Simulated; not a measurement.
## Single-point calculation, with input and output: Ru (part 1 of 2)

Ru (slab, 16 atoms in the cell), computed with DFT PBE, scalar-relativistic, plane waves, PAW, no spin polarisation.

The structure derives from an entry of the Crystallography Open Database. It belongs to a series of runs on one base structure; here: the slab at its places in the relaxed adsorbed structure. Figures and captions count atoms from 1; the log counts them from 0 in places.

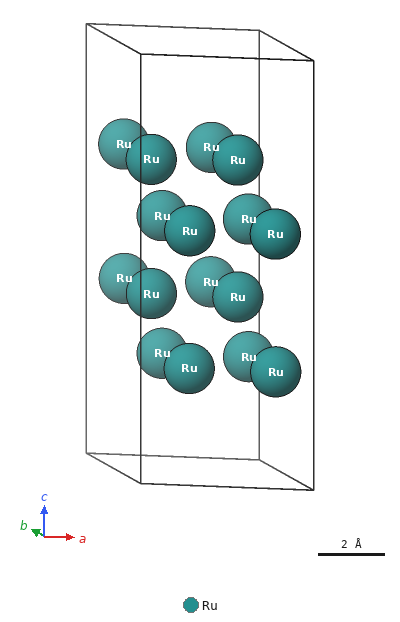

**Figure 1.** The structure (spheres-only view of the cell of the calculation, with the vacuum cut short, seen slightly off an axis). An atom can appear more than once, as a periodic image.

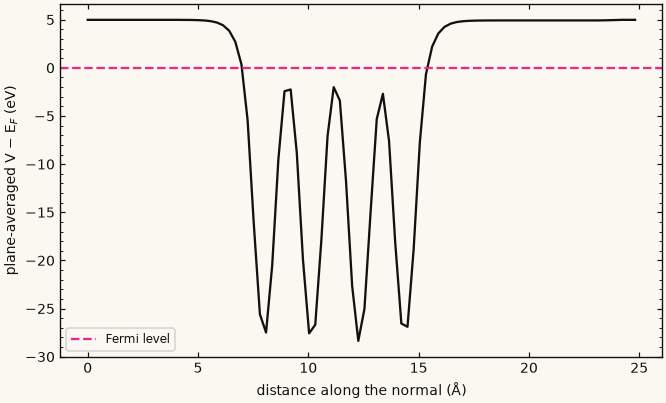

**Figure 2.** Plane average of the electrostatic potential energy of an electron across the cell, from the Fermi level. The vacuum level lies 4.93 eV above the Fermi level on the upper side and 4.99 eV on the lower.

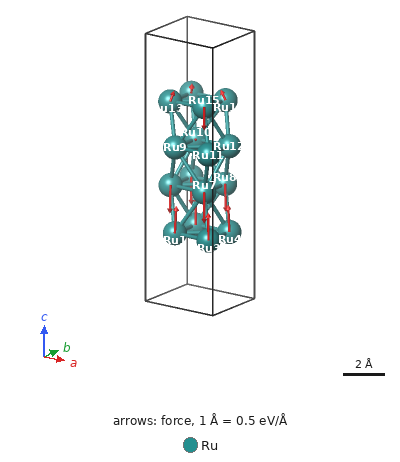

**Figure 3.** Forces on the atoms as red arrows (ball-and-stick view of the cell of the calculation, with the vacuum cut short, seen slightly off an axis; atoms are numbered from 1 in the order of the input); the smallest are left out. The largest act on Ru2 (0.80 eV/Å); Ru7 (0.79 eV/Å); Ru5, Ru6, Ru8 (0.72 eV/Å); Ru1, Ru3, Ru4 (0.69 eV/Å), among others. The geometry is not a stationary point of this energy.

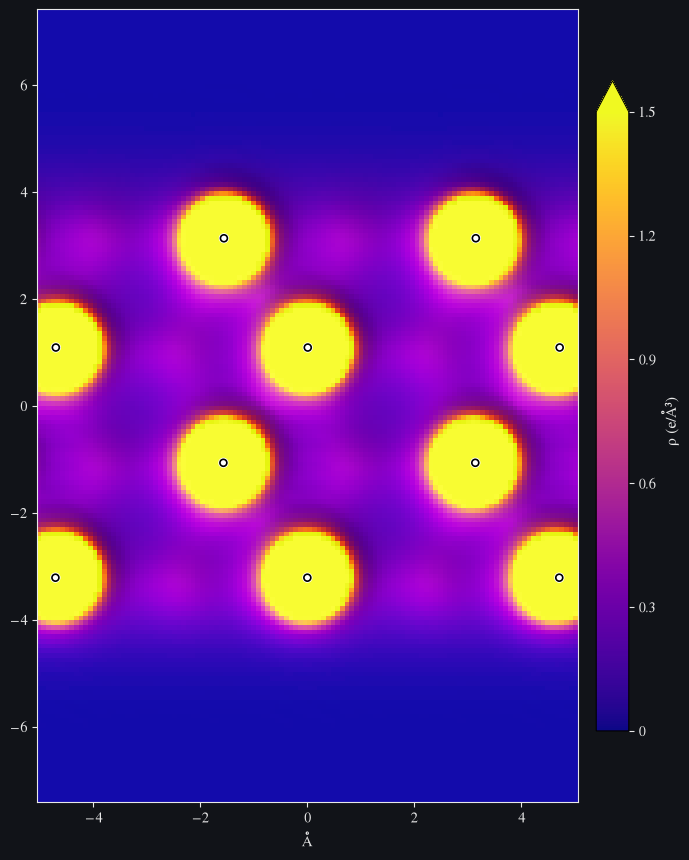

**Figure 4.** Valence charge density (pseudo) on the (110) plane of the calculation cell, a cut from vacuum to vacuum. Circles mark the nuclei in the plane (Ru). Ru–Ru (2.58 Å): ρ at the midpoint is about 0.49 e/Å³. Ru–Ru (2.66 Å): ρ at the midpoint is about 0.42 e/Å³. Ru–Ru (2.67 Å): ρ at the midpoint is about 0.42 e/Å³. The density dies away to nearly zero in the vacuum. The plotted fields are those of the smooth pseudo-waves, so they aren't physical inside the PAW spheres.

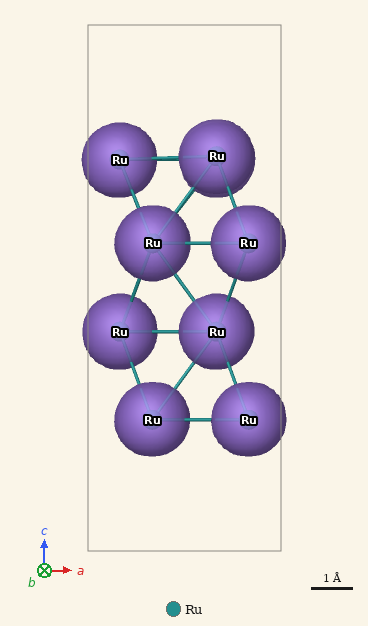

**Figure 5.** Isosurface of the valence pseudo-density at 1 e/Å³ (purple), seen along the b axis. Sticks mark near contacts. At this value the density breaks into separate islands; it holds about 75 % of the electrons treated as valence (semicore included). It is pinched off along the Ru–Ru (2.58 Å), Ru–Ru (2.63 Å), Ru–Ru (2.67 Å) and Ru–Ru (2.72 Å) contacts. On the grid the lowest density along these lines, outside the cores, is 0.49 e/Å³ (Ru–Ru, 2.58 Å), 0.45 e/Å³ (Ru–Ru, 2.63 Å), 0.42 e/Å³ (Ru–Ru, 2.67 Å) and 0.38 e/Å³ (Ru–Ru, 2.72 Å).

The input and output of the run follow.

### Input
```yaml
crystal:
  lattice:
    - [5.4400501816, 0.0, 0.0]
    - [-2.7200250908, 4.7112216551, 0.0]
    - [0.0, 0.0, 25.0895542449]
  atoms:
    - { symbol: Ru, position: [0.3333333333, 0.1666666667, 0.3188577972] }
    - { symbol: Ru, position: [0.3333333333, 0.6666666667, 0.3188577972] }
    - { symbol: Ru, position: [0.8333333333, 0.1666666667, 0.3188577972] }
    - { symbol: Ru, position: [0.8333333333, 0.6666666667, 0.3188577972] }
    - { symbol: Ru, position: [0.1666666667, 0.3333333333, 0.4044864507] }
    - { symbol: Ru, position: [0.1666666667, 0.8333333333, 0.4044864507] }
    - { symbol: Ru, position: [0.6666666667, 0.3333333333, 0.4044864507] }
    - { symbol: Ru, position: [0.6666666667, 0.8333333333, 0.4044864507] }
    - { symbol: Ru, position: [0.3367098097, 0.1683931915, 0.4904140218] }
    - { symbol: Ru, position: [0.3333967287, 0.6668065477, 0.4904348887] }
    - { symbol: Ru, position: [0.8316348532, 0.1683875386, 0.4904081645] }
    - { symbol: Ru, position: [0.8317185692, 0.6634819917, 0.4904251814] }
    - { symbol: Ru, position: [0.1644000504, 0.3289428583, 0.5718609173] }
    - { symbol: Ru, position: [0.1644430052, 0.8359216686, 0.5718836979] }
    - { symbol: Ru, position: [0.666769647, 0.333727312, 0.5750656159] }
    - { symbol: Ru, position: [0.6713357732, 0.8359215514, 0.5718824737] }
basis:
  ecutwfc: 420
kpoints:
  mp_grid: { grid: [4, 4, 1] }
hamiltonian:
  xc: pbe
scf:
  occupations: { method: gaussian, width: 0.1 }
output:
  forces: true
  eigenvalues: true
  write_density: true
  volumetric_format: npy
efield:
  axis: 3
  dipole_correction: true
  ramp_width: 0.04
```

Command:
```bash
dft run input.yaml --threads 4 --pin off --max-ram 10240MiB --backend cpu --events-out ev --progress --plain --runs-dir out
```

### Output
```
Engine: dft, x86_64-unknown-linux-gnu
Pseudopotentials: kind: paw
Pseudopotential: Ru, paw, valence charge 16, recommended cutoff 420 eV (normal), Ru.paw
Functional definition: PBE
  parameter kappa = 0.804
  parameter beta = 0.06672455060314922
  exchange = pbe_x(kappa = kappa, mu = beta*pi^2/3)
  correlation = pbe_c(beta = beta)
Crystal: 16 atoms, lattice volume = 643.027 Å³
Basis set: ecut = 420 eV, 12521 PW (Γ), exchange–correlation on 80×80×360 points (8 copies of the dense FFT grid, shifted against one another)
Bands: 154, of which v1, the nominal top of the filled ones, is band 128 counted from 1 (127 counted from 0)
Symmetry: 1 space group operations
Space group: P1 (ITA 1), of the structure as read, at distance tolerance 8.6e-5 Å
k-points: 10 of 16 (time reversal used)
Non-local potential: Ru, projectors of the file, l = 0: 3, l = 1: 2, l = 2: 2, l = 3: 1
PAW form: soft (Blöchl's): semilocal exchange-correlation on the pseudo side does not see the compensation charge
PAW one-centre angular grid: Ru, 590 points (default); XC on 64 Gauss nodes
Initial density: superposition of atomic densities (neutral atoms: chi_scale 0, normalization atom), corrected by the library's trained network
Initial wavefunctions: pseudopotential atomic-orbital guess
Functional: x = pbe(κ = 0.804, μ = 0.2195149727645171), c = pbe(β = 0.06672455060314922)
SCF iter   1: F=—  HF=-94050.497541 eV  |F-HF|=—  |Δ(HF+E_count)|=         —  Δρ=1.00e-2  dr2=2.36e0  ethr=1.77e-3  p=0.025 e·Å  D=7.01e-3 V/Å  ΔV_dip=-0.18 eV  dr2_dipole=8.03e-2  V_vac-E_F(+/−)=4.57/4.75 eV  ⟨swp⟩=8.0  Hψ=6478  notcnv=0
efield: sawtooth ramp at fractional position 0.9270 (placed from the atoms, in the widest stretch of the axis that holds none; the zero of the levels goes with the place), width 0.0400; the density the first Hamiltonian is built on has a dipole p = 0.025 e·Å; the dipole correction subtracts the counter field D = 7.01e-3 V/Å, which shifts the + side's vacuum level by -0.18 eV against the − side's; the planar-averaged density in the ramp window peaks in size at 6.8e-6 e/Å³
preconditioner: auto → LDOS  [metal: Δε(μ)=0.016 eV  Ē_g=4.264 eV  σ=0.100 eV  W_gap=0.09  n_scr=126 (ndim 8)  ℏωp=16.6 eV  f_vac=0.599  D(μ)=26.07/eV (n_scr^D=218)  β→1.0]
SCF iter   2: F=—  HF=-94050.465896 eV  |F-HF|=—  |Δ(HF+E_count)|=   3.16e-2  Δρ=5.68e-3  dr2=1.71e-1  ethr=9.20e-4  p=0.014 e·Å  D=3.97e-3 V/Å  ΔV_dip=-0.10 eV  dr2_dipole=1.54e-5  V_vac-E_F(+/−)=4.77/4.87 eV  ⟨swp⟩=1.7  Hψ=1848  notcnv=0  defer=65
SCF iter   3: F=—  HF=-94050.437982 eV  |F-HF|=—  |Δ(HF+E_count)|=   2.79e-2  Δρ=2.31e-3  dr2=7.45e-2  ethr=6.67e-5  p=0.014 e·Å  D=3.98e-3 V/Å  ΔV_dip=-0.10 eV  dr2_dipole=1.83e-3  V_vac-E_F(+/−)=4.83/4.93 eV  ⟨swp⟩=3.1  Hψ=2484  notcnv=0  defer=65
SCF iter   4: F=—  HF=-94050.433892 eV  |F-HF|=—  |Δ(HF+E_count)|=   4.09e-3  Δρ=7.62e-4  dr2=1.10e-2  ethr=2.91e-5  p=0.012 e·Å  D=3.33e-3 V/Å  ΔV_dip=-0.08 eV  dr2_dipole=3.39e-5  V_vac-E_F(+/−)=4.87/4.96 eV  ⟨swp⟩=1.3  Hψ=1473  notcnv=0  defer=65
SCF iter   5: F=—  HF=-94050.433557 eV  |F-HF|=—  |Δ(HF+E_count)|=   3.35e-4  Δρ=8.95e-5  dr2=2.38e-4  ethr=4.31e-6  p=0.010 e·Å  D=2.87e-3 V/Å  ΔV_dip=-0.07 eV  dr2_dipole=1.25e-5  V_vac-E_F(+/−)=4.90/4.97 eV  ⟨swp⟩=2.0  Hψ=1684  notcnv=0  defer=65
SCF iter   6: F=—  HF=-94050.433592 eV  |F-HF|=—  |Δ(HF+E_count)|=   3.48e-5  Δρ=4.26e-5  dr2=2.14e-5  ethr=9.30e-8  p=0.009 e·Å  D=2.56e-3 V/Å  ΔV_dip=-0.06 eV  dr2_dipole=2.30e-6  V_vac-E_F(+/−)=4.92/4.98 eV  ⟨swp⟩=2.8  Hψ=2451  notcnv=0  defer=65
SCF iter   7: F=—  HF=-94050.434293 eV  |F-HF|=—  |Δ(HF+E_count)|=   7.00e-4  Δρ=2.02e-5  dr2=7.00e-6  ethr=8.35e-9  p=0.009 e·Å  D=2.44e-3 V/Å  ΔV_dip=-0.06 eV  dr2_dipole=4.59e-8  V_vac-E_F(+/−)=4.92/4.98 eV  ⟨swp⟩=2.7  Hψ=2724  notcnv=0  defer=32
SCF iter   8: F=—  HF=-94050.434292 eV  |F-HF|=—  |Δ(HF+E_count)|=   2.78e-7  Δρ=7.81e-6  dr2=8.41e-7  ethr=2.73e-9  p=0.009 e·Å  D=2.39e-3 V/Å  ΔV_dip=-0.06 eV  dr2_dipole=5.45e-9  V_vac-E_F(+/−)=4.93/4.99 eV  ⟨swp⟩=2.5  Hψ=2505  notcnv=0  defer=32
SCF iter   9: F=-94050.434293 eV  HF=-94050.434293 eV  |F-HF|=8.16e-8  |Δ(HF+E_count)|=   2.00e-7  Δρ=2.40e-6  dr2=7.43e-8  ethr=3.91e-11  p=0.008 e·Å  D=2.38e-3 V/Å  ΔV_dip=-0.06 eV  dr2_dipole=2.79e-10  V_vac-E_F(+/−)=4.93/4.99 eV  ⟨swp⟩=10.5  Hψ=8387  notcnv=0
SCF 1 converged in 9 iterations: F = -94050.434293 eV  dr2 = 7.43e-8
  greatest PAW one-centre occupation: 0.998 electrons in one spin orbital (limit 2), on the Ru atom at site 14 (counted from 0), in its partial waves of l = 0
SCF converged after 9 iterations
Free energy (F): -94050.434293 eV
Harris-Foulkes:  -94050.434293 eV  (|F-HF|=8.16e-8)
Internal energy: -94050.286672 eV  (E = F + TS)
E sigma→0 (E₀):  -94050.360483 eV
Entropy (-TS):   -0.147620 eV (-9.226 meV/atom)
Fermi energy:    4.732323 eV
Dipole field:    D = 0.002397 V/Å  (p = 0.008517 e·Å, saw-weighted, corrected)
Work function:   Φ+ = 4.9255 eV   Φ− = 4.9856 eV
Levels:          The Fermi level and band energies are counted from a zero that moves with the ramp; work functions are not
--- Per-component energies (eV) ---
  E_band       = -5611.254707
  E_kinetic    = 8208.798180
  E_local      = -451836.928947  (includes V_loc(G=0)·N_el)
  E_nonlocal   = 5497.497471
  E_hartree    = 219939.149823
  E_xc         = -3034.165029
  E_vxc        = -3807.328536  (∫ρ·V_xc dr)
  E_paw        = -55374.568409  (= ΣΔE_a)
  E_vpaw       = -3551.573452  (= ΣTr[D̂ρ^β])
  E_aug_tail   = -0.002965  (compensation charges beyond the density's cutoff)
  E_efield     = 0.000010  (sawtooth field / dipole correction)
  E_vefield    = 0.005442  (∫n·V_field dr)
  E_ewald      = 182549.933192
  E_smearing   = -0.147620  (= −TS)
  E_closure    = -0.000000  (closes the sum)
  Σ components = -94050.434293   (vs F -94050.434293, Δ=0.00e0)
```

Timing: the PBE single point behind this (16 atoms in its input) took 16 s (wall time) on 4 threads of Intel Xeon Platinum 8375C (Ice Lake), with a peak memory of 2.2 GiB. The host was shared with other jobs. The program was a development build.
